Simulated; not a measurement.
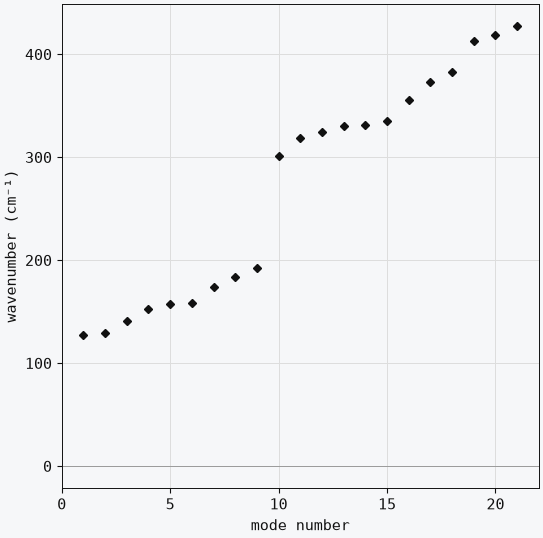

**Figure.** Zone-centre optical phonon frequencies (the three acoustic modes are left out) for PW, space group Pnma (No. 62).

No frequency is imaginary, so the structure is stable to these displacements (zone-boundary modes weren't tested here). The highest mode lies at 427.3 cm⁻¹.

Method: harmonic phonon frequencies at the zone centre with atoms at rest in the given cell, without the long-range term of polar modes, the three translations left out, imaginary frequencies are negative; plane waves with PAW datasets, Γ-centred k mesh. Level: LDA, no spin polarisation.

- wave cutoff: 420 eV
- k mesh: 6×12×6
- occupations: Fermi–Dirac
- smearing width: 0.15 eV
- pressure: 0 GPa
- phonon method: linear response

The given structure:
```yaml
crystal:
  lattice:
    - [5.66988, 0.00000, 0.00000]
    - [0.00000, 3.20619, 0.00000]
    - [0.00000, 0.00000, 6.19612]
  atoms:
    - { symbol: P, position: [0.81679, 0.75000, 0.56486] }
    - { symbol: P, position: [0.18321, 0.25000, 0.43514] }
    - { symbol: P, position: [0.68321, 0.25000, 0.06486] }
    - { symbol: P, position: [0.31679, 0.75000, 0.93514] }
    - { symbol: W, position: [0.98725, 0.75000, 0.18886] }
    - { symbol: W, position: [0.01275, 0.25000, 0.81114] }
    - { symbol: W, position: [0.51275, 0.25000, 0.68886] }
    - { symbol: W, position: [0.48725, 0.75000, 0.31114] }
```

Caveats: metal sensitive to the k mesh.

Run time: the LDA phonon run behind this took 8.9 min of wall time on 2 threads of Intel Xeon at 2.5 GHz (Skylake/Cascade Lake), with a peak memory of 2.4 GiB. Launch command: `dft run input.yaml --threads 2 --pin off --max-ram 6144MiB --backend cpu --events-out ev --progress --plain --runs-dir out`. The host was shared, so the time is rough. The program was a development build.
